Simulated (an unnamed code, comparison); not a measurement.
System: BaCu₁₃ (cubic NaZn13 type), space group Fm-3c (No. 226).

How it was computed, with the unnamed code: density functional and related methods for the ideal system with static nuclei, beside a published experiment.

The measurement: powder XRD, Rietveld refinement; ground flux-grown single crystals.

Settings: LDA: 420 eV, k mesh 6×6×6, own relaxed cell; PBEsol: 420 eV, k mesh 6×6×6, own relaxed cell; r2SCAN: 500 eV, k mesh 6×6×6, own relaxed cell.

Predict the lattice constant a (Fm-3c, standard setting) by several levels of theory beside the measured value. The cases: LDA; PBEsol; r2SCAN.

The measured value is 11.73 ± 0.01 Å. Nearest: r2SCAN. From nearest to farthest: r2SCAN 11.60 (−1.1 %); PBEsol 11.53 (−1.7 %); LDA 11.38 (−3.0 %) (values in Å). All levels lie below the measurement.

```csv
source,lattice constant (Å)
LDA,11.38
PBEsol,11.53
r2SCAN,11.60
measured,11.73
```

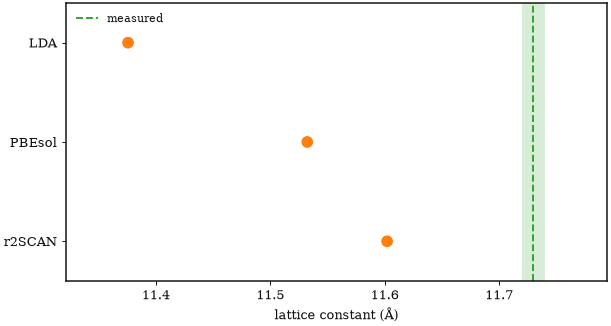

The band shows the stated uncertainty of the measurement.

Caveats: about the measurement: ground single crystals; small unidentified impurity phase, likely Ba hydroxide hydrate; about the measurement and the calculation: same cubic conventional cell edge of the same phase; measured presumably at room temperature, computed with static nuclei.

Notes kept with the whole set of runs made for this paper; some concern runs or levels that aren't shown here:
- Cells, moduli and phonons were computed without spin-orbit coupling.
- The levels differ in their occupations: smearing of 0.1 eV for LDA, r2SCAN; smearing of 0.15 eV for PBEsol.
- Plain PBE (with or without D3, U or spin-orbit coupling) is not among the levels shown.

Wall-clock times with 28 atoms in the input, where recorded: PBEsol single point, 16 s; LDA single point, 18 s; r2SCAN single point, 33 s; PBEsol cell relaxation (2 runs), 89 s to 3.4 min each; r2SCAN cell relaxation, 4.3 min; LDA cell relaxation, 4.4 min; PBEsol elastic-constant run, 19 min. They ran on 8 threads of various Arm Neoverse and Intel Xeon processors. Each time covers all that its run computed. The hosts were shared, and the unnamed code was a development build.
